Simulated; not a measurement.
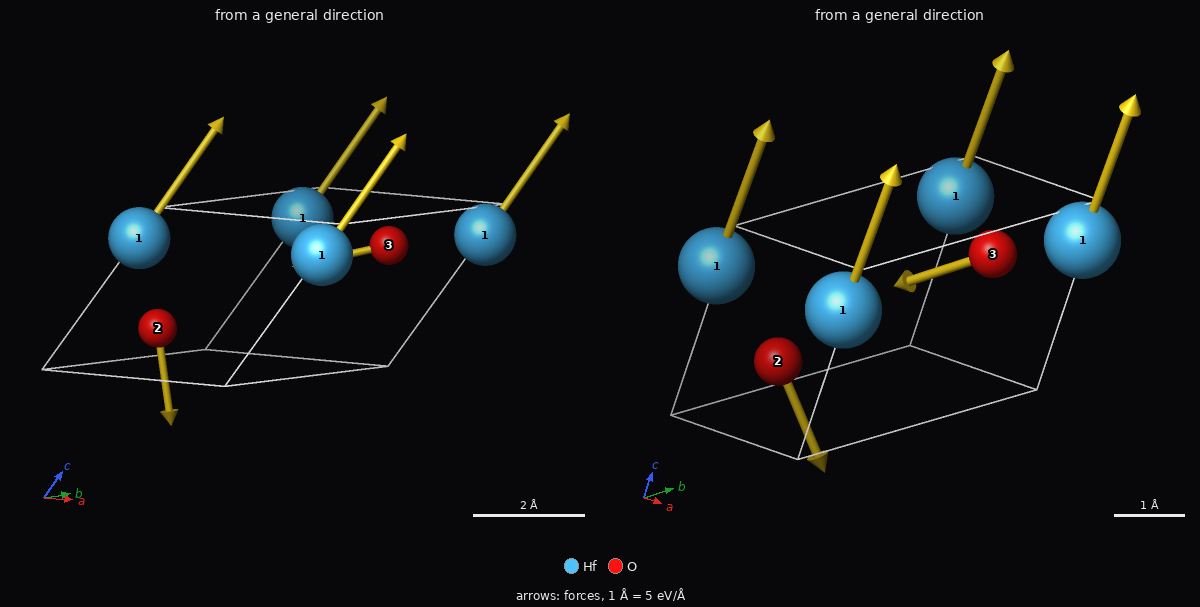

The image is a spheres-only drawing of a crystal, viewed from two general directions. One simulation cell is outlined, and atoms on its boundary appear in each equivalent place. The arrows are the computed forces on the atoms.

System: HfO$_{2}$. Computational set-up: unnamed code, DFT r2SCAN, scalar-relativistic, plane waves, PAW, a kinetic-energy cutoff of 500 eV, an 8×8×8 mesh of k-points, Gaussian smearing of 0.05 eV, no spin polarisation.

Question: Is this an equilibrium geometry?

Answer: No. The atoms still feel forces of up to about 11 eV/Å, far above a usual threshold of 0.01 to 0.03 eV/Å.

Question: Where does the largest force act?

Answer: Hf1, about 11 eV/Å.

Question: Give the mean magnitude of the force by element.

Answer: Mean magnitudes: about Hf 11 eV/Å, O 7.4 eV/Å.

The structure comes from a structure as deposited in the Crystallography Open Database. The cell was then strained or its atoms displaced on purpose. An electronic-structure calculation with the program was run on it.

Run time: the r2SCAN single point behind this (3 atoms in its input) took 15 s on one thread of Intel Xeon 6975P-C (Granite Rapids), with a peak memory of 0.57 GiB. The host was shared, so the time is rough. The program was a development build.
